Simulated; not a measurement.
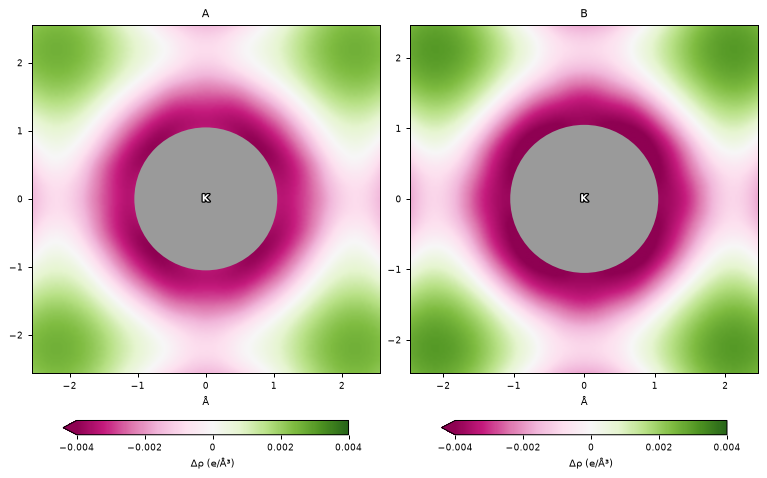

K: deformation density on the (001) plane of the conventional cell at two volumes, with the same fractional coordinates and one colour scale. Grey discs cover the cores. Panel B has 90 % of the volume of panel A.

Space group P-1. This isn't the usual form at ambient conditions. The cell comes from a database of computed structures, not from a measurement.

Computed with DFT PBE, scalar-relativistic, plane waves, PAW.

### What changes between the database cell and the scaled one?

The pressure is 0.0 GPa in A and 0.3 GPa in B. The rearranged charge is 0.07 e an atom in A and 0.07 e in B.

Run times: 45 s (base cell) and 41 s (scaled cell), on 1 thread of Arm Neoverse N1, with other jobs on the host.
